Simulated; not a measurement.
Zr$_{16}$HS$_{32}$ (cell with a defect)

Zr$_{16}$HS$_{32}$ (cell with a defect), 49 atoms, a = 11.86 Å, b = 11.86 Å, c = 11.86 Å, α = 103.18°, β = 110.55°, γ = 114.90°.

Spin-polarised.

All numbers below come from an electronic-structure code, DFT PBE, scalar-relativistic, plane waves, PAW.

> What will maps of the valence pseudo-density, electron localisation function and spin density show?

Zr–S (2.57 Å): ρ at the midpoint is about 0.43 e/Å³; the ELF peaks at about 0.85 in the valence shell of S, 0.8 Å from its nucleus, and is about 0.40 at the midpoint.
S–H (2.88 Å): ρ is about 0.11 e/Å³ halfway; the ELF climbs to about 1 towards the hydrogen, as it does in any bond to H.
The largest spin moments sit on H: +0.8 μB in one cell of 49 atoms: a single local moment. The cell of the calculation (49 atoms) carries 1.0 μB of net spin moment.

> Metal or insulator at this level of theory?

It is gapped, with a Kohn–Sham gap of 1.0 eV on the k-point mesh, an upper bound to the gap of this method.

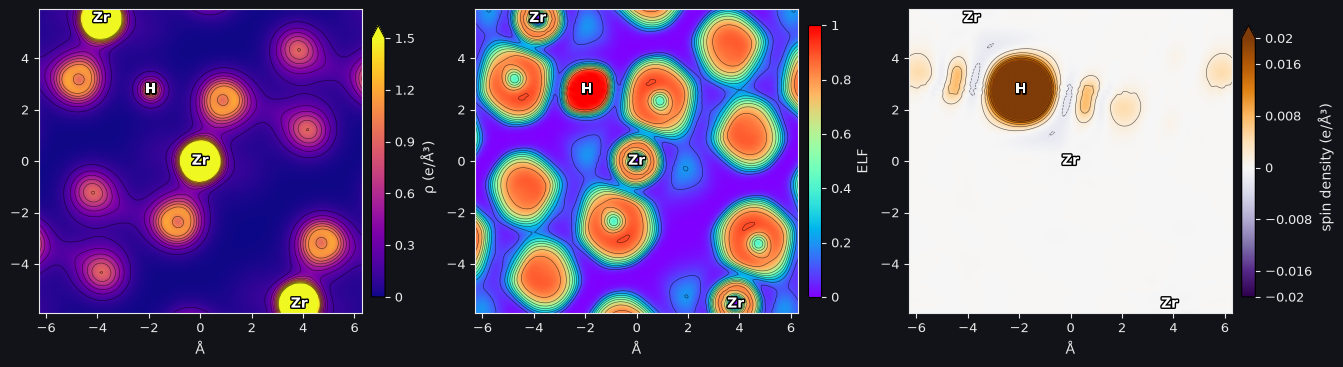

Computed valence pseudo-density, electron localisation function and spin density on the (101̄) plane of the calculation cell, in this order. Atoms just off the plane (S, 0.4 Å away) can leave unmarked features too.

The PBE relaxation behind this (49 atoms in its input) took 2.2 min on 4 threads of Intel Xeon Platinum 8375C (Ice Lake), with a peak memory of 4.7 GiB. Launch command: `dft run input.yaml --threads 4 --pin off --max-ram 6144MiB --backend cpu --events-out ev --progress --plain --runs-dir out`. The host was shared, and the program was a development build.
